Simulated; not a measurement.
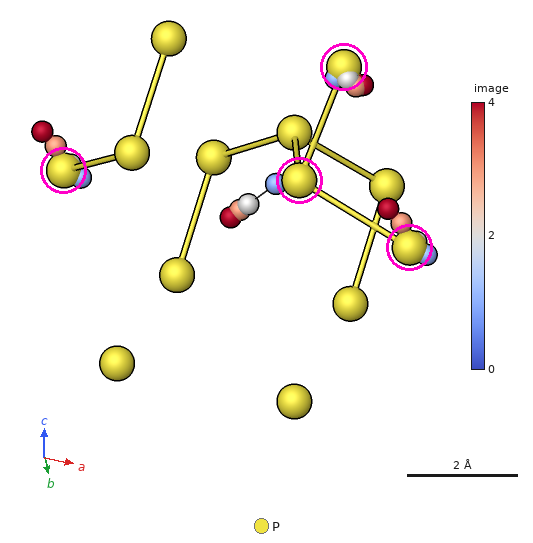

A search for the minimum-energy path of a defect cell of composition P with a P vacancy (15 atoms in the cell) by the nudged elastic band. Images are numbered from 0 (start) to 4 (end). The start is drawn whole; smaller spheres mark the moving atoms (P) in the later images, joined by lines and coloured by the number of the image. The picture is a ball-and-stick view of the atoms within 3.9 Å of the middle of the path, seen from a free direction. The atoms that move most are ringed. Bonds to atoms that aren't drawn are left out.

The calculation used DFT, PAW plane waves, PBE. Settings: plane-wave cutoff 420 eV; k-point mesh 2 × 2 × 3; Fermi-Dirac smearing 0.1 eV; 3 movable images; climbing image; force threshold 0.1 eV/Å; iteration limit 40.

Question: What moves, how far, and at what cost in energy?

Answer: A P atom travels furthest, 1.77 Å from end to end, along [−2 1 −1], on a path that bends up to 0.17 Å away from the straight line. At the highest image its nearest neighbour (P) is 2.23 Å away, against 2.29 Å at the start, and the surrounding atoms stand up to 0.42 Å off the mean of their end positions. Breaking: 2 P–P (2.29–2.37 → 3.10–3.78 Å). Forming: 2 P–P (3.11–3.56 → 2.21–2.36 Å). The barrier is about 0.43 eV in both directions, with image 2 at the top; the ends have the same energy. The band converged in 10 iterations. The largest component of the band force went from 0.75 to 0.021 eV/Å. The climbing image converged on the top of the path. Its curvatures weren't checked. The force threshold of 0.1 eV/Å is loose, so the barrier is approximate.

Limits of the set-up: the k-point mesh may be coarse for a cell with partly filled bands; the periodic images lie only 5.6 Å apart, so the values are limited by the cell's size.

The run took 2.4 min on 4 threads of Intel(R) Xeon(R) Platinum 8488C (Sapphire Rapids) (shared host), peak memory 1 GiB.
